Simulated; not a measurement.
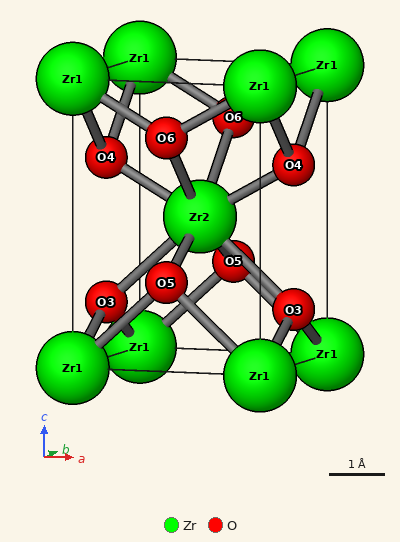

Figure 1. The structure as given in the input (ball-and-stick view of the cell of the calculation, seen slightly off an axis; atoms are numbered from 1 in the order of the input).

ZrO2: single-point calculation

ZrO2 (6 atoms in the cell), computed with DFT, PBE, plane waves, PAW, no spin polarisation.

The structure derives from an entry of the Crystallography Open Database. Figures and captions count atoms from 1; the log counts them from 0 in places.

The input:
```yaml
crystal:
  lattice:
    - [3.6207459909, 0.0, 0.0]
    - [0.0, 3.6207459909, 0.0]
    - [0.0, 0.0, 5.2939497163]
  atoms:
    - { symbol: Zr, position: [0.0, 0.0, 0.0] }
    - { symbol: Zr, position: [0.5, 0.5, 0.5] }
    - { symbol: O, position: [0.0, 0.5, 0.1916288421] }
    - { symbol: O, position: [0.0, 0.5, 0.6916288421] }
    - { symbol: O, position: [0.5, 0.0, 0.3083711579] }
    - { symbol: O, position: [0.5, 0.0, 0.8083711579] }
basis:
  ecutwfc: 420
kpoints:
  mp_grid: { grid: [4, 4, 2] }
  band_path:
    path:
      - [[0.0, 0.0, 0.0], [0.0, 0.5, 0.0], [0.5, 0.5, 0.0], [0.0, 0.0, 0.0], [0.0, 0.0, 0.5], [0.0, 0.5, 0.5], [0.5, 0.5, 0.5], [0.0, 0.0, 0.5]]
      - [[0.0, 0.5, 0.0], [0.0, 0.5, 0.5]]
      - [[0.5, 0.5, 0.0], [0.5, 0.5, 0.5]]
    npoints: 14
hamiltonian:
  xc: pbe
scf:
  occupations: { method: fixed }
  n_extra_bands: 15
output:
  forces: true
  stress: true
  eigenvalues: true
  populations: true
  dos: { projected: true, de: 0.02, nscf_kmesh: { grid: [6, 6, 3] } }
  bader: true
  write_density: true
  write_potential: true
  elf: true
  volumetric_format: npy
```

Run on 1 thread of Intel Xeon (Granite Rapids), 64 GiB of memory available, shared host.

Launched with:
```bash
dft run input.yaml --threads 1 --pin off --max-ram 2560MiB --backend cpu --events-out ev --progress --plain --runs-dir out
```

Output:
```
scf.n_extra_bands = 15 over 24 filled bands (N_el = 48.0): the run solves 39 bands
Engine: dft, x86_64-unknown-linux-gnu
Pseudopotentials: kind: paw
Pseudopotential: Zr, paw, valence charge 12, recommended cutoff 420 eV (normal), Zr.paw
Pseudopotential: O, paw, valence charge 6, recommended cutoff 420 eV (normal), O.paw
Functional definition: PBE
  parameter kappa = 0.804
  parameter beta = 0.06672455060314922
  exchange = pbe_x(kappa = kappa, mu = beta*pi^2/3)
  correlation = pbe_c(beta = beta)
Crystal: 6 atoms, lattice volume = 69.403 Å³
Basis set: ecut = 420 eV, 1345 PW (Γ), exchange–correlation on 50×50×72 points (8 copies of the dense FFT grid, shifted against one another)
Bands: 39, of which v1, the nominal top of the filled ones, is band 24 counted from 1 (23 counted from 0)
Symmetry: 16 space group operations
Space group: P42/nmc (ITA 137), of the structure as read, at distance tolerance 4.1e-5 Å
k-points: 12 of 32
Non-local potential: Zr, projectors of the file, l = 0: 3, l = 1: 2, l = 2: 2, l = 3: 2
Non-local potential: O, projectors of the file, l = 0: 2, l = 1: 2, l = 2: 1
PAW form: soft (Blöchl's): semilocal exchange-correlation on the pseudo side does not see the compensation charge
PAW one-centre angular grid: Zr, 590 points (default); XC on 64 Gauss nodes
PAW one-centre angular grid: O, 110 points (default); XC on 64 Gauss nodes
Initial density: superposition of atomic densities (neutral atoms: chi_scale 0, normalization atom), corrected by the library's trained network
Initial wavefunctions: pseudopotential atomic-orbital guess
Functional: x = pbe(κ = 0.804, μ = 0.2195149727645171), c = pbe(β = 0.06672455060314922)
SCF iter   1: F=—  HF=-10647.827920 eV  |F-HF|=—  |Δ(HF+E_count)|=         —  Δρ=3.10e-3  dr2=1.70e-3  ethr=1.77e-3  ⟨swp⟩=4.0  Hψ=1641  notcnv=0  defer=133
preconditioner: auto → Resta (q_TF=auto, 2.566 Å⁻¹)  ε∞=3.2  [insulator: Δε(μ)=4.055 eV  Ē_g=19.905 eV  n_scr=20 (ndim 8)  ℏωp=29.6 eV  f_vac=0.019  ε∞_Penn≈3.2]
SCF iter   2: F=—  HF=-10647.827677 eV  |F-HF|=—  |Δ(HF+E_count)|=   2.43e-4  Δρ=1.57e-3  dr2=4.33e-4  ethr=3.54e-6  ⟨swp⟩=2.0  Hψ=876  notcnv=0  defer=156
SCF iter   3: F=—  HF=-10647.827965 eV  |F-HF|=—  |Δ(HF+E_count)|=   2.88e-4  Δρ=5.94e-4  dr2=1.58e-4  ethr=9.03e-7  ⟨swp⟩=2.0  Hψ=570  notcnv=0  defer=156
SCF iter   4: F=—  HF=-10647.827957 eV  |F-HF|=—  |Δ(HF+E_count)|=   7.56e-6  Δρ=9.30e-5  dr2=3.05e-6  ethr=3.28e-7  ⟨swp⟩=2.0  Hψ=524  notcnv=0  defer=112
SCF iter   5: F=—  HF=-10647.827876 eV  |F-HF|=—  |Δ(HF+E_count)|=   8.12e-5  Δρ=2.02e-5  dr2=1.62e-7  ethr=6.36e-9  ⟨swp⟩=2.0  Hψ=596  notcnv=0  defer=112
SCF iter   6: F=-10647.827876 eV  HF=-10647.827876 eV  |F-HF|=2.26e-8  |Δ(HF+E_count)|=   9.60e-8  Δρ=6.66e-6  dr2=2.11e-8  ethr=2.08e-10  ⟨swp⟩=13.7  Hψ=3293  notcnv=0
SCF 1 converged in 6 iterations: F = -10647.827876 eV  dr2 = 2.11e-8
  greatest PAW one-centre occupation: 0.995 electrons in one spin orbital (limit 2), on the Zr atom at site 1 (counted from 0), in its partial waves of l = 0
```

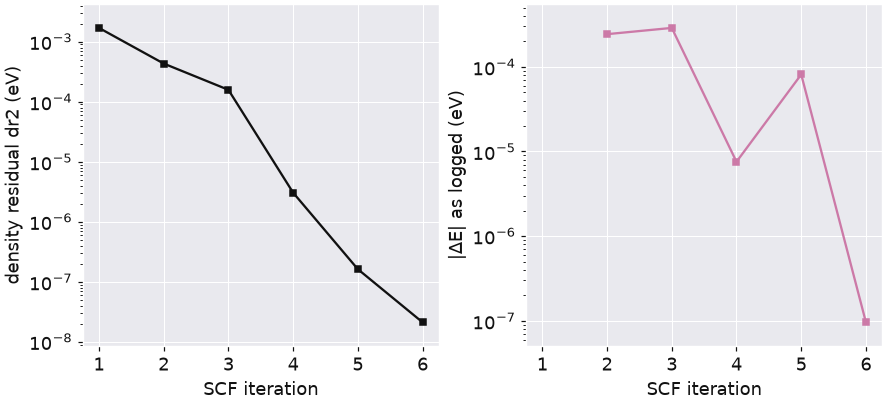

Figure 2. Convergence of the self-consistent field: density residual dr2 and size of the energy change against the SCF iteration. The residual falls at every step.

```
NSCF: frozen V_eff on 129 k-points
NSCF: frozen V_eff on 20 k-points
SCF converged after 6 iterations
Free energy (F): -10647.827876 eV
Harris-Foulkes:  -10647.827876 eV  (|F-HF|=2.26e-8)
Internal energy: -10647.827876 eV  (E = F + TS)
E sigma→0 (E₀):  -10647.827876 eV
Fermi energy:    10.693658 eV
--- Per-component energies (eV) ---
  E_band       = -164.247914
  E_kinetic    = 1372.358725
  E_local      = -2397.037508  (includes V_loc(G=0)·N_el)
  E_nonlocal   = 343.046118
  E_hartree    = 790.767722
  E_xc         = -622.899594
  E_vxc        = -764.236735  (∫ρ·V_xc dr)
  E_paw        = -6537.687201  (= ΣΔE_a)
  E_vpaw       = -299.926446  (= ΣTr[D̂ρ^β])
  E_aug_tail   = 0.010051  (compensation charges beyond the density's cutoff)
  E_ewald      = -3596.386189
  E_smearing   = -0.000000  (= −TS)
  E_closure    = -0.000000  (closes the sum)
  Σ components = -10647.827876   (vs F -10647.827876, Δ=0.00e0)
--- Forces (eV/Å), atoms counted from 1 ---
  atom   1  Zr     0.00000000     0.00000000     0.00000000
  atom   2  Zr     0.00000000     0.00000000     0.00000000
  atom   3  O      0.00000000     0.00000000    -0.00056284
  atom   4  O      0.00000000     0.00000000    -0.00056284
  atom   5  O      0.00000000     0.00000000     0.00056284
  atom   6  O      0.00000000     0.00000000     0.00056284
  max |Σ_I F_I| component: 2.78e-17 eV/Å
--- Stress (GPa, compression-positive) ---
       -0.000527       0.000000      -0.000000
        0.000000      -0.000527       0.000000
       -0.000000       0.000000       0.002414
  P = ⅓ Tr σ = 0.0005 GPa (0.005 kbar)
--- Band table (eV; the first three rows and the last of 12) ---
  k-point 0: bands = ["-36.7758", "-36.7314", "-15.2654", "-14.7834", "-14.7834", "-14.7020", "-14.6559", "-14.6559", "-6.7058", "-5.5411", "-5.0274", "-4.7265", "6.0648", "6.2201", "6.4215", "6.4215", "8.3981", "8.3981", "9.3465", "9.3465", "9.8011", "10.5187", "10.6004", "10.6004", "14.7390", "15.2648", "15.8428", "16.1589", "17.2188", "17.4159", "18.5775", "18.5775", "20.0440", "20.0440", "20.5187", "23.9818", "24.0704", "25.2774", "26.1672"]
  k-point 1: bands = ["-36.7537", "-36.7537", "-15.0009", "-15.0009", "-14.7240", "-14.7240", "-14.7161", "-14.7161", "-5.9092", "-5.9092", "-5.1461", "-5.1461", "6.9586", "6.9586", "7.2174", "7.2174", "7.6445", "7.6445", "8.1085", "8.1085", "10.0827", "10.0827", "10.6723", "10.6723", "15.2446", "15.2446", "15.9262", "15.9262", "18.9113", "18.9113", "19.0911", "19.0911", "19.2646", "19.2646", "19.6241", "19.6241", "25.4950", "25.4950", "27.0888"]
  k-point 2: bands = ["-36.7616", "-36.7302", "-15.1600", "-14.9904", "-14.8882", "-14.7565", "-14.7365", "-14.6661", "-6.2251", "-5.3914", "-5.0731", "-4.8606", "6.0958", "6.4211", "6.7993", "7.5929", "7.9917", "8.3946", "8.8763", "9.0063", "9.7105", "9.9061", "10.3910", "10.6285", "15.3918", "15.5052", "15.6701", "15.9327", "17.5280", "17.6236", "18.6505", "18.6802", "18.8961", "19.7880", "20.2382", "22.9042", "24.2236", "25.3162", "26.1268"]
  k-point 11: bands = ["-36.7227", "-36.7227", "-15.1305", "-15.1305", "-15.1305", "-15.1305", "-14.8107", "-14.8107", "-5.0248", "-5.0248", "-5.0248", "-5.0248", "6.5820", "6.5820", "6.9777", "6.9777", "8.9641", "8.9641", "8.9641", "8.9641", "9.1669", "9.1669", "10.5647", "10.5647", "15.7783", "15.7783", "16.4205", "16.4205", "16.9256", "16.9256", "16.9256", "16.9256", "18.8005", "18.8005", "23.6674", "23.6674", "26.2740", "26.2740", "26.6314"]
--- Löwdin populations: 6 sites ---
  site symbol       q [e]
     0     Zr     10.5402
     1     Zr     10.5402
     2      O      6.6797
     3      O      6.6797
     4      O      6.6797
     5      O      6.6797
  spilling = 0.004182 (of n_electrons = 48.000000)
--- Bader charges: 6 sites ---
  site symbol  charge [e]  shift [e]
     0     Zr      2.6051     0.0004
     1     Zr      2.6051     0.0004
     2      O     -1.3025     0.0002
     3      O     -1.3026     0.0002
     4      O     -1.3025     0.0002
     5      O     -1.3025     0.0002
  estimated error of the sums over rays = 6.9e-4 e
```

File bader_charges.tsv:
```
# site	symbol	x_ang	y_ang	z_ang	partial_charge_e	electrons	volume_ang3	relative_density_drop	shared_charge_e	partial_wave_shift_e
# quadrature_error_electrons = 6.9e-4
0	Zr	0.0000	0.0000	0.0000	2.60510	37.39490	10.21	-	2.60510	0.00039
1	Zr	1.8104	1.8104	2.6470	2.60509	37.39491	10.21	-	2.60509	0.00039
2	O	0.0000	1.8104	1.0145	-1.30254	9.30254	12.25	-	-1.30254	0.00020
3	O	0.0000	1.8104	3.6614	-1.30255	9.30255	12.25	-	-1.30255	0.00020
4	O	1.8104	0.0000	1.6325	-1.30255	9.30255	12.25	-	-1.30255	0.00020
5	O	1.8104	0.0000	4.2795	-1.30253	9.30253	12.24	-	-1.30253	0.00020
```

Results in brief:

| quantity | value |
| --- | --- |
| outcome | converged |
| space group (tolerance 0.01 Å) | P4₂/nmc (137) |
| electrons treated | 48 |
| free energy | −10647.8279 eV |
| Fermi energy | 10.694 eV |
| gap on the k-point mesh | 4.05 eV |
| gap on the band path | 4.05 eV |
| pressure | 0.00 GPa |
| largest force (length of the vector) | 0.001 eV/Å |
| wall time | 35 s |
| peak memory | 0.47 GiB |

These settings are looser than, or depart from, a standard set-up, so the numbers are not reference values for this system.
